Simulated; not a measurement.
System: Ga₂AsP, space group R3m (No. 160).

Structure:
```xyz
4
Lattice="1.9651 1.1346 6.4173 -1.9651 1.1346 6.4173 0.0000 -2.2691 6.4173" Properties=species:S:1:pos:R:3 pbc="T T T"
Ga    0.0000    0.0000   19.2047
Ga    0.0000    0.0000    9.6739
P     0.0000    0.0000   12.0328
As    0.0000    0.0000    2.4052
```

Computed with an electronic-structure code: all atoms of one element of a crystal moved along a line, all else fixed, by plane-wave density functional theory with PAW datasets, free energies less that of the undisturbed cell, pressure positive in compression; scalar-relativistic. Level: PBE, no spin polarisation.

wave cutoff 420 eV; k mesh 12×12×12; occupations Gaussian; smearing width 0.05 eV; k shift (0, 0, 0) (mesh steps); start as given; moved element Ga; direction (0, −0.9489, −0.3156) (Cartesian unit vector).

Predict the energy change, force along the direction (sum over moved atoms) and pressure against displacement. The displacement takes the values −0.100, −0.050, 0.000, 0.025, 0.075, 0.100 Å.

The energy rises on both sides of the starting structure, which is therefore the lowest of these points. The energy change is 0.0859 eV/cell at displacement −0.100 Å and 0.1082 eV/cell at 0.100 Å; the lowest computed point is at displacement 0.000 Å (0.0000 eV/cell), and no other minimum shows. The force along the direction (sum over moved atoms) falls from 1.62 eV/Å at displacement −0.100 Å to −2.28 eV/Å at 0.100 Å, and changes sign near 0.000 Å. The pressure goes from 2.939 GPa at displacement −0.100 Å to 3.027 GPa at 0.100 Å, not monotonically, with a low of 2.665 GPa at 0.000 Å.

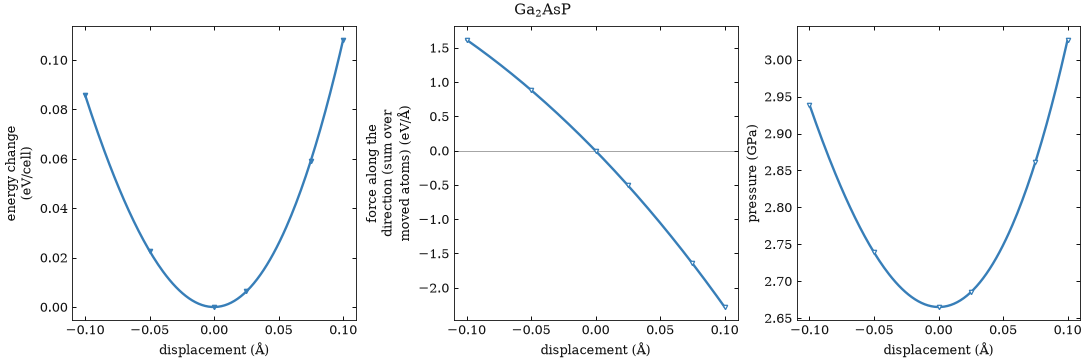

Limits of the calculation: reference crystal is not relaxed.

Cost: 6 of the runs behind this (PBE single point; inputs of 4 atoms) took 98 s to 3.4 min of wall time each (median 3.2 min), on one thread of Intel Xeon at 2.5 GHz (Skylake/Cascade Lake). Launch command: `dft run input.yaml --threads 1 --pin off --max-ram 2560MiB --backend cpu --events-out ev --progress --plain --runs-dir out`. The hosts were shared, and the program was a development build.
